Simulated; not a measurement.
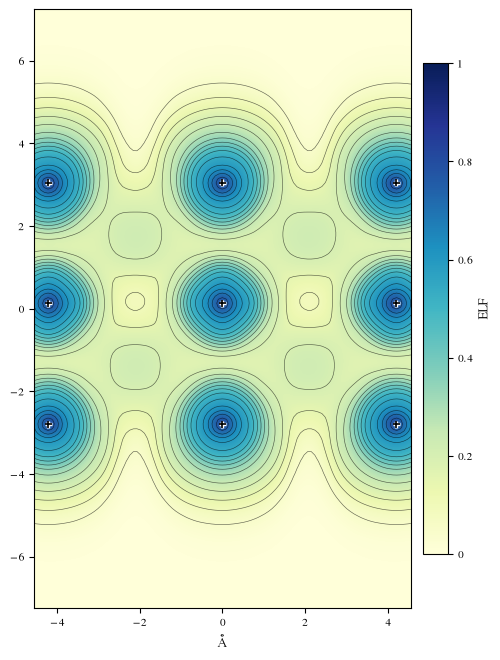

The electron localisation function on a plane through atoms (crosses mark nuclei in the plane).

Theory: DFT PBE, scalar-relativistic, plane waves, PAW.

Candidates:
A. Au (slab), a = 4.21 Å, b = 8.43 Å, c = 31.32 Å, α = 90.00°, β = 90.00°, γ = 90.00°. Not relaxed (largest force component 0.7 eV/Å); computed without spin polarisation.
B. TiCo3, a = 3.60 Å, b = 3.60 Å, c = 3.60 Å, α = 90.00°, β = 90.00°, γ = 90.00°. Space group Pm-3m; spin-polarised.
C. Al15GaN16 (cell charge −1, with a compensating background) (cell with a defect), a = 7.63 Å, b = 7.63 Å, c = 7.63 Å, α = 109.47°, β = 109.47°, γ = 109.47°. The program warned that a starting moment wasn't kept; spin-polarised.

> Which candidate gave the map?

Candidate A: Au on the (010) plane of the calculation cell, a cut from vacuum to vacuum, which holds Au. Au–Au (2.93 Å): the ELF is about 0.20 at the midpoint (no localised pair shows between them).

Cost: 3 timed runs behind this (inputs of 4 to 32 atoms) needed 22 s to 2.1 min of wall time each, on 1 to 8 threads of various AMD EPYC and Intel Xeon processors. The hosts were shared, so the times are rough. The program was a development build.
